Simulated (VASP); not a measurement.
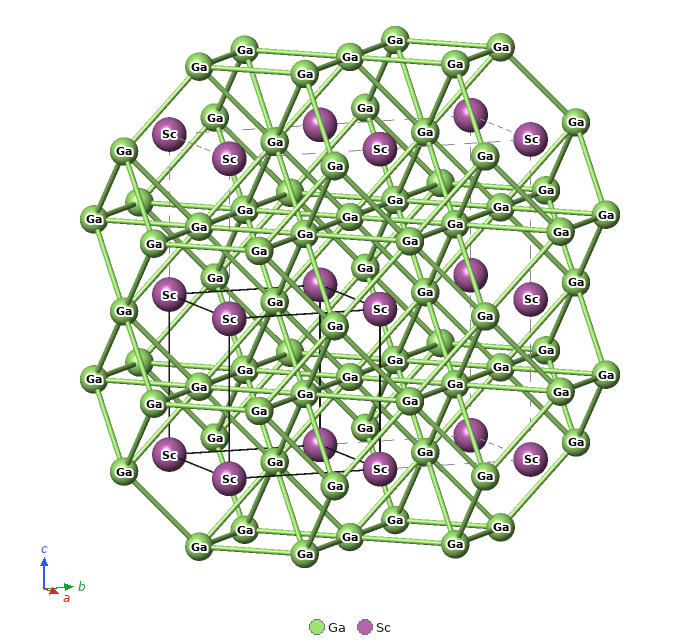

ScGa₃ (space group Pm-3m, No. 221): coordinates from a relaxation with VASP Kohn-Sham DFT of a periodic cell, PBEsol, spin-orbit coupling, VASP PAW PBE potentials, recommended (VASP).

Bonds are taken as Ga–Ga below 3.2 Å; Sc is left out of the net, as the electropositive filling of the structure. Atoms with one bond or none are removed and atoms with two bonds are replaced by edges, until no such atom is left.

Question: What kind of net remains, and which atoms are its nodes?

Answer: A uninodal 8-connected, three-periodic net: Ga is an 8-connected node.

Question: Does the net have a name?

Answer: It is the reo net, known from the oxygen array of ReO3.

Question: Is the net interpenetrated?

Answer: It is a single net, without interpenetration.

Question: How many nodes does the smallest cycle have?

Answer: Three.

The simplified net, drawn on the atoms' positions. Nodes are coloured by element. Short stubs are edges that leave the cut-out.

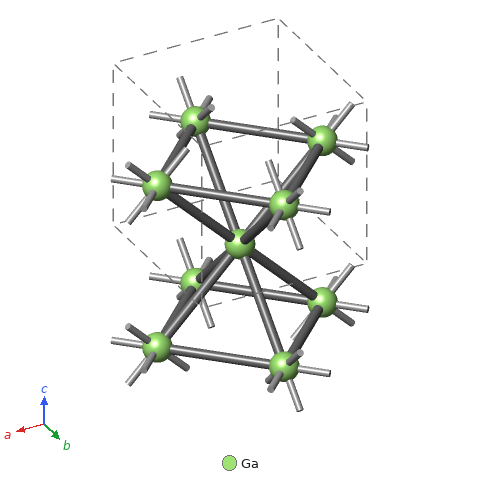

Timing: the PBEsol cell relaxation with spin-orbit coupling behind this (4 atoms in its input) took 11 min on one MPI rank of AMD EPYC 9R45 (Zen 5). The host was shared with other jobs, which can slow a run.
